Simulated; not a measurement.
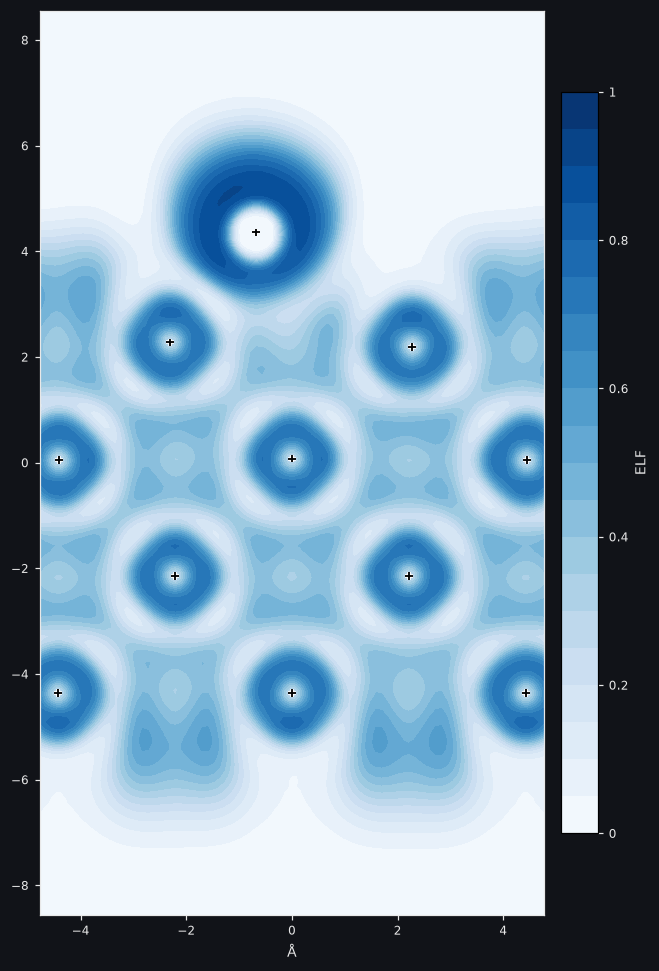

The electron localisation function on a plane through atoms (crosses mark nuclei in the plane).

Computed with DFT PBE+D3(BJ), scalar-relativistic, plane waves, PAW.

Candidates:
A. Mo$_{16}$Br (slab), a = 5.42 Å, b = 5.42 Å, c = 25.64 Å, α = 90.00°, β = 90.00°, γ = 109.47°. Relaxed with some atoms or directions held in place (force components of up to 0.6 eV/Å remain); computed without spin polarisation.
B. GaN (slab), a = 3.43 Å, b = 3.43 Å, c = 28.00 Å, α = 90.00°, β = 90.00°, γ = 120.00°. Changed on purpose from its base cell (biaxial strain +0.070, atoms relaxed).

Q: Which system is this?

A: Candidate A: Mo$_{16}$Br on the (110) plane of the calculation cell, a cut from vacuum to vacuum, which holds Mo and Br. Mo–Br (2.64 Å): the ELF is about 0.30 at the midpoint.

Run times: of two timed runs behind this (PBE+D3(BJ) relaxation; inputs of 2 to 17 atoms), the shorter took 22 s of wall time and the longer 7.1 min, on 1 to 2 threads of AMD EPYC 7R43 (Zen 3). The hosts were shared, and the program was a development build.
